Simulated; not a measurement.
Geometry relaxation of Lu7HfC4Cl8 (part 4 of 4)

The same run, continued: Lu7HfC4Cl8 (defect cell, 20 atoms in the cell); DFT PBE, scalar-relativistic, plane waves, PAW, spin-polarised; cutoff 420 eV, 2×2×2 k-mesh, Gaussian smearing of 0.02 eV, collinear spins. The structure derives from a Materials Project entry. It belongs to a series of runs on one base structure; here: Hf_Lu, charge +0, atoms relaxed at the host's cell.

Geometry of the input (Å; fractional positions):
```
3.6110  6.2544  0.0000
-3.6110  6.2544  0.0000
0.0000  4.1696  10.0432
C  0.5000  0.5000  0.5000
C  0.4991  0.0157  0.4934
C  0.0036  0.4962  0.5000
C  0.0013  -0.0087  0.5003
Cl 0.2673  0.2673  0.1981
Cl 0.2594  0.7677  0.2025
Cl 0.7731  0.2572  0.2046
Cl 0.7703  0.7598  0.2024
Cl 0.7327  0.7327  0.8019
Cl 0.7327  0.2327  0.8019
Cl 0.2327  0.7327  0.8019
Cl 0.2327  0.2327  0.8019
Hf 0.8730  0.8908  0.3641
Lu 0.8763  0.3763  0.3711
Lu 0.3763  0.8763  0.3711
Lu 0.3763  0.3763  0.3711
Lu 0.1237  0.1237  0.6289
Lu 0.1237  0.6237  0.6289
Lu 0.6237  0.1237  0.6289
Lu 0.6237  0.6237  0.6289
```

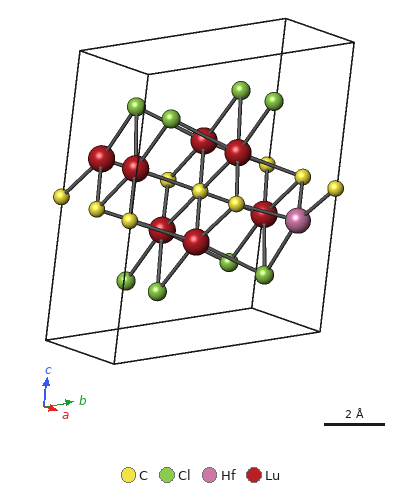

Fig. 1: The geometry at step 3 of the log (ball-and-stick view of the cell of the calculation, seen slightly off an axis).

Trajectory as extended XYZ (Å, eV, eV/Å), 4 frames, from step=1 to step=4:
```
20
Lattice="3.6110 6.2544 0.0000 -3.6110 6.2544 0.0000 0.0000 4.1696 10.0432" Properties=species:S:1:pos:R:3:forces:R:3 step=1 energy=-128517.99317
C     0.0000    8.3392    5.0216    0.0150   0.2475  -0.0539
C     1.7456    5.2772    4.9555    1.3265  -0.1083  -0.1915
C    -1.7789    5.2107    5.0215   -0.7996   0.1788  -0.4610
C     0.0360    2.0398    5.0241   -0.3412  -0.5940  -0.8301
Cl    0.0000    4.1696    1.9895    0.0428  -0.0146  -0.1529
Cl   -1.8352    7.2682    2.0334   -0.1969  -0.0120  -0.2733
Cl    1.8629    7.2972    2.0545   -0.0274  -0.1178  -0.6472
Cl    0.0381   10.4138    2.0328   -0.1675   0.3392  -0.2790
Cl    0.0000   12.5087    8.0536   -0.0360  -0.0259   0.0385
Cl    1.8055    9.3815    8.0536   -0.0052   0.0414  -0.0242
Cl   -1.8055    9.3815    8.0536   -0.0146   0.0629  -0.0053
Cl    0.0000    6.2544    8.0536    0.0432  -0.0653   0.0345
Hf   -0.0644   12.5496    3.6564    0.4812  -0.2551   2.9387
Lu    1.8055    9.3815    3.7268   -0.0725   0.2693   0.5704
Lu   -1.8055    9.3815    3.7268    0.1058  -0.0387   0.2256
Lu    0.0000    6.2544    3.7268   -0.3248   0.0432   0.3131
Lu    0.0000    4.1696    6.3164   -0.1055   0.1350  -0.2337
Lu   -1.8055    7.2968    6.3164    0.0704  -0.1472  -0.2938
Lu    1.8055    7.2968    6.3164   -0.1106   0.0160  -0.2504
Lu    0.0000   10.4239    6.3164    0.1171   0.0458  -0.4235
20
Lattice="3.6110 6.2544 0.0000 -3.6110 6.2544 0.0000 0.0000 4.1696 10.0432" Properties=species:S:1:pos:R:3:forces:R:3 step=2 energy=-128518.49455
C    -0.0002    8.3564    5.0173   -0.0283  -0.0780   0.0309
C     1.8279    5.2634    4.9493    0.4917  -0.0049   0.1674
C    -1.8334    5.2234    4.9913   -0.3905   0.2808  -0.0789
C     0.0123    2.0140    4.9744   -0.1202  -0.2087  -0.0540
Cl    0.0032    4.1686    1.9833   -0.0006   0.0273   0.0955
Cl   -1.8688    7.2568    2.0302   -0.0226  -0.0289   0.1465
Cl    1.8973    7.2666    2.0485   -0.0560  -0.0587   0.0729
Cl    0.0228   10.4622    2.0252   -0.0755   0.1440   0.1368
Cl   -0.0042   12.5062    8.0491    0.0063   0.0199  -0.0540
Cl    1.8061    9.3863    8.0436    0.0879   0.0459  -0.1827
Cl   -1.8080    9.3888    8.0404   -0.0821   0.0361  -0.2245
Cl    0.0028    6.2478    8.0503   -0.0087  -0.0786  -0.1961
Hf   -0.0292   12.5317    3.8470    0.1275  -0.0905   0.0929
Lu    1.7937    9.4023    3.7548   -0.0317  -0.2552  -0.6545
Lu   -1.7979    9.3767    3.7375    0.0825  -0.0415  -0.5435
Lu   -0.0120    6.2512    3.7568    0.0708   0.2359  -0.7819
Lu   -0.0101    4.1821    6.2802    0.1100  -0.1234   0.3747
Lu   -1.8057    7.2884    6.2884    0.0916   0.2011   0.6012
Lu    1.7968    7.2963    6.2945   -0.0855   0.1173   0.5025
Lu    0.0109   10.4265    6.2880   -0.1667  -0.1400   0.5454
20
Lattice="3.6110 6.2544 0.0000 -3.6110 6.2544 0.0000 0.0000 4.1696 10.0432" Properties=species:S:1:pos:R:3:forces:R:3 step=3 energy=-128518.62425
C    -0.0002    8.3408    5.0197   -0.0031  -0.0051  -0.0366
C     1.8743    5.2528    4.9748   -0.0136  -0.0064   0.0338
C    -1.8728    5.2514    4.9759    0.0020   0.0048   0.0308
C     0.0003    2.0057    4.9745   -0.0021   0.0169   0.0370
Cl    0.0001    4.1706    1.9767    0.0007  -0.0007  -0.0170
Cl   -1.8773    7.2553    2.0408   -0.0169  -0.0109  -0.0429
Cl    1.8811    7.2540    2.0431    0.0095  -0.0078  -0.0464
Cl    0.0036   10.5077    2.0401   -0.0133   0.0221  -0.0409
Cl   -0.0017   12.5114    8.0726    0.0058  -0.0032   0.0035
Cl    1.8347    9.4004    8.0294    0.0170   0.0079  -0.0090
Cl   -1.8309    9.3994    8.0283   -0.0309   0.0110  -0.0044
Cl    0.0003    6.2248    8.0301   -0.0040  -0.0289  -0.0090
Hf   -0.0009   12.5109    3.8942    0.0015  -0.0073  -0.0388
Lu    1.7848    9.3725    3.7068    0.0275  -0.0073   0.0214
Lu   -1.7866    9.3710    3.7044   -0.0124   0.0118   0.0372
Lu   -0.0009    6.2754    3.7070    0.0094  -0.0012   0.0152
Lu   -0.0014    4.1717    6.2576    0.0139  -0.0128  -0.0043
Lu   -1.7962    7.3037    6.3242    0.0133   0.0127   0.0278
Lu    1.7938    7.3030    6.3250   -0.0003   0.0167   0.0182
Lu   -0.0001   10.4133    6.3245   -0.0038  -0.0126   0.0235
20
Lattice="3.6110 6.2544 0.0000 -3.6110 6.2544 0.0000 0.0000 4.1696 10.0432" Properties=species:S:1:pos:R:3:forces:R:3 step=4 energy=-128518.62541
C     0.0006    8.3406    5.0148   -0.0021  -0.0021   0.0167
C     1.8742    5.2528    4.9783   -0.0029  -0.0031   0.0040
C    -1.8733    5.2526    4.9782   -0.0021  -0.0004   0.0046
C     0.0005    2.0069    4.9783   -0.0022   0.0019   0.0041
Cl    0.0009    4.1710    1.9751   -0.0019  -0.0006  -0.0043
Cl   -1.8831    7.2528    2.0367    0.0092   0.0060  -0.0070
Cl    1.8827    7.2537    2.0368   -0.0066   0.0031  -0.0085
Cl   -0.0001   10.5146    2.0366    0.0010  -0.0096  -0.0067
Cl    0.0012   12.5096    8.0745   -0.0026   0.0001   0.0018
Cl    1.8381    9.4011    8.0296   -0.0054  -0.0024  -0.0005
Cl   -1.8391    9.4017    8.0297    0.0100  -0.0043  -0.0021
Cl    0.0004    6.2166    8.0299   -0.0003   0.0106  -0.0027
Hf   -0.0003   12.5101    3.8925    0.0061  -0.0026   0.0118
Lu    1.7877    9.3723    3.7068   -0.0034   0.0004   0.0007
Lu   -1.7873    9.3721    3.7067    0.0037  -0.0010   0.0009
Lu    0.0003    6.2764    3.7070   -0.0015   0.0029  -0.0001
Lu   -0.0001    4.1706    6.2571    0.0009   0.0009  -0.0110
Lu   -1.7945    7.3040    6.3270    0.0004  -0.0012   0.0000
Lu    1.7952    7.3040    6.3273   -0.0010  -0.0009  -0.0012
Lu    0.0001   10.4124    6.3270    0.0007   0.0022  -0.0004
```

Key numbers:

| quantity | value |
| --- | --- |
| outcome | converged |
| electrons treated | 273 |
| free energy | −128518.6254 eV |
| Fermi energy | 9.145 eV |
| gap on the k-point mesh | none (metallic) |
| net moment of the cell | 0.50 μB |
| integrated absolute moment | 0.61 μB |
| final volume | 453.64 Å³ |
| largest force (length of the vector) at the end | 0.017 eV/Å |
| hardware | 8 threads of Intel Xeon (Sapphire Rapids), 32 GiB of memory available, shared host |
| wall time | 64 s (CPU time 8.2 min) |
| peak memory | 3 GiB |

Notes:

The electronic state found may not be the lowest one. The program warns: starting moments were lost or changed. Spin–orbit coupling is left out, which matters for Hf. The k-point mesh may be coarse for a cell of this size, so the results may not be converged.
